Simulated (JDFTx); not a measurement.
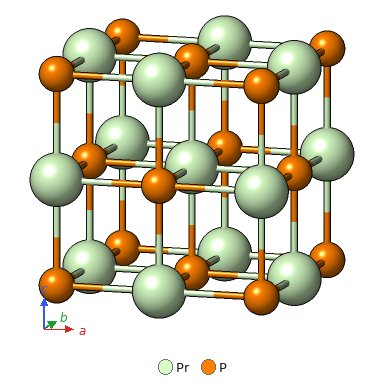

System: PrP, space group Fm-3m (No. 225). The picture shows the conventional cell.

Starting cell:
```
CELL_PARAMETERS angstrom
0.00000 2.94000 2.94000
2.94000 0.00000 2.94000
2.94000 2.94000 0.00000
ATOMIC_POSITIONS crystal
Pr 0.50000 0.50000 0.50000
P 0.00000 0.00000 0.00000
```

How it was computed, with JDFTx 1.7.0 (patched build): plane-wave DFT, no spin polarisation; energies at scaled volumes of the given cell, shape and fractions fixed, counted from the fit's minimum, third-order Birch-Murnaghan fit. Level: PBE.

k mesh 8×8×8; occupations Fermi–Dirac; smearing width 0.05 eV; potentials PseudoDojo SR PBE 0.5 standard PseudoDojo SR PBE 0.4 3plus; wave cutoff 680.3 eV; density cutoff 5442 eV.

Describe the result: the energy against volume. The volume takes the values 23.89, 24.40, 24.90, 25.41, 25.92, 26.43, 26.94 Å³/atom.

A third-order Birch–Murnaghan fit gives V0 = 26.24 Å³/atom, B0 = 76.3 GPa and B′ = 3.9. The energy is 58.58 meV/atom at volume 23.89 Å³/atom and 4.22 meV/atom at 26.94 Å³/atom; the lowest computed point is at volume 26.43 Å³/atom (0.33 meV/atom), and no other minimum shows.

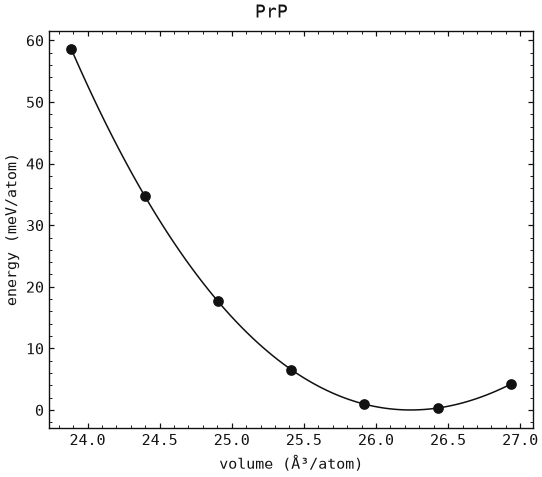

Note: f electrons in core; spin polarisation left out, magnetic elements.
